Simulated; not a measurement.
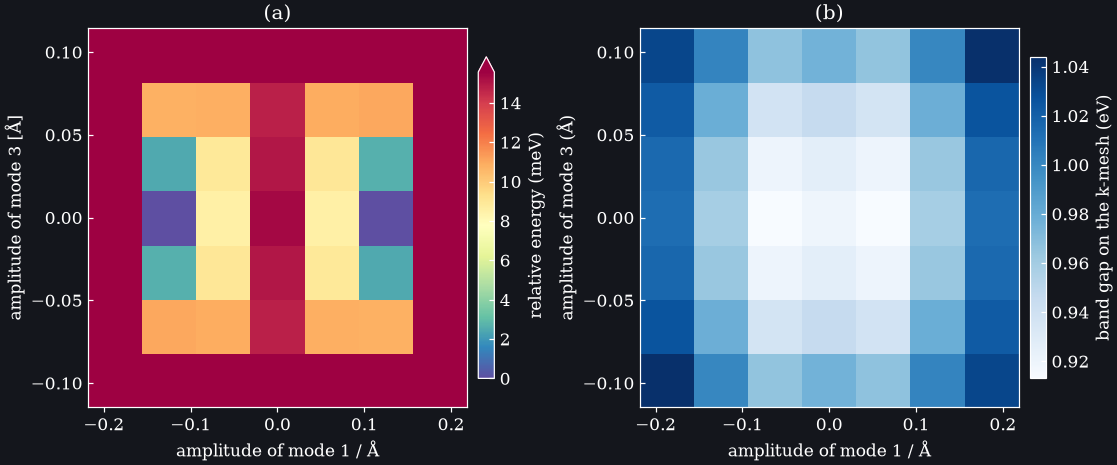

SnO₂ (R3m, No. 160; 12 atoms in the cell). The energy is mapped over two normal modes frozen in (zone-centre modes of the 12-atom cell of this scan). The first coordinate is: amplitude of mode 1 (109i cm⁻¹), largest displacement; the second: amplitude of mode 3 (40i cm⁻¹), largest displacement. Nothing is relaxed (the cell and all other modes fixed). The scan uses a 7 × 7 grid; 25 points were computed and 24 follow by symmetry. Points are written as (first, second). Energies are in meV per cell, from the lowest grid point. Theory: DFT LDA+D3(BJ), scalar-relativistic, plane waves, PAW. Settings: cutoff 520 eV, k-mesh 6×6×6, gaussian smearing 0.05 eV, no spin polarisation.

Panel (a) is the energy and panel (b) the computed band gap on the k-mesh on the same grid.

In the figure: one coloured cell a grid point, one colour for all values above the top of the scale.

Q: How does the band gap on the k-mesh vary over the map, and what is it at the lowest grid point?

A: It runs from 0.91 eV at (−0.062 Å, 0.000 Å) to 1.04 eV at (−0.187 Å, −0.098 Å). At the lowest grid point, (−0.125 Å, 0.000 Å), it is 0.96 eV.

```tsv
second ↓, first →	−0.187	−0.125	−0.062	0.000	0.062	0.125	0.187
0.098	1.03	1.00	0.97	0.98	0.97	1.00	1.04
0.065	1.02	0.98	0.94	0.95	0.94	0.98	1.03
0.033	1.01	0.96	0.92	0.93	0.92	0.96	1.02
0.000	1.01	0.96	0.91	0.92	0.91	0.96	1.01
−0.033	1.02	0.96	0.92	0.93	0.92	0.96	1.01
−0.065	1.03	0.98	0.94	0.95	0.94	0.98	1.02
−0.098	1.04	1.00	0.97	0.98	0.97	1.00	1.03
```

PAW datasets: the set soft_1.

A run of the calculation behind this (12 atoms in its input) took 15 min of wall time on 4 threads of Arm Neoverse V1. Launch command: `dft run input.yaml --threads 4 --pin off --max-ram 8192MiB --backend cpu --events-out ev --progress --plain --runs-dir out`. The host was shared with other jobs. The program was a development build.
